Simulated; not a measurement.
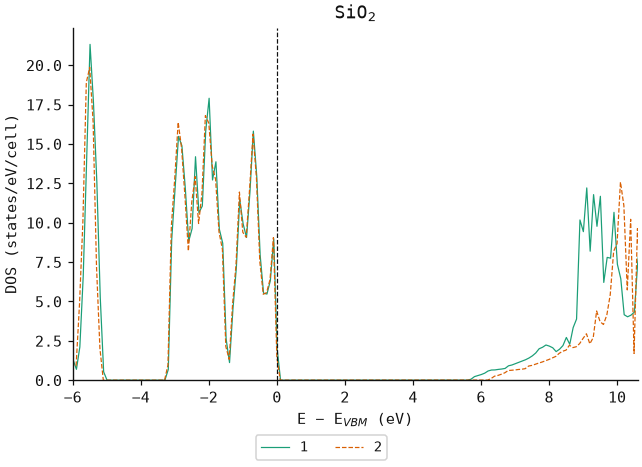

Total densities of states of SiO₂, space group P6_322 (No. 182), 12 atoms in the cell (a = 5.069 Å, c = 8.558 Å (hexagonal axes)), by two methods on the same cell. Each is counted from its own valence-band top.

Which curve is which? The methods: r2SCAN, PBEsol.

Answer. 1 is PBEsol; 2 is r2SCAN. PBEsol gives a gap of 5.63 eV and r2SCAN gives a gap of 6.20 eV.

Settings. PBEsol: built-in PAW, no spin polarisation, no spin-orbit coupling, 6×6×3 k mesh in the self-consistent step, 420 eV cutoff, Fermi-Dirac smearing of 0.05 eV. r2SCAN: built-in PAW, no spin polarisation, no spin-orbit coupling, 6×6×3 k mesh in the self-consistent step, 500 eV cutoff, Fermi-Dirac smearing of 0.05 eV.

Gaps are the smallest over all k points computed. Odd divisions of the mesh miss points on the zone boundary, where band edges often lie, so the gap on the mesh can be too wide. The PAW data sets were made with another functional. LDA, GGA and most meta-GGA functionals understate gaps. The usual form of SiO2 is α-quartz.

Of two timed runs behind this (inputs of 12 atoms), the shorter took 20 s of wall time and the longer 34 s, on 4 threads of Arm Neoverse V1. Launch command: `dft run input.yaml --threads 4 --pin off --max-ram 11264MiB --backend cpu --events-out ev --progress --plain --runs-dir out`. The hosts were shared, so the times are rough. The program was a development build.
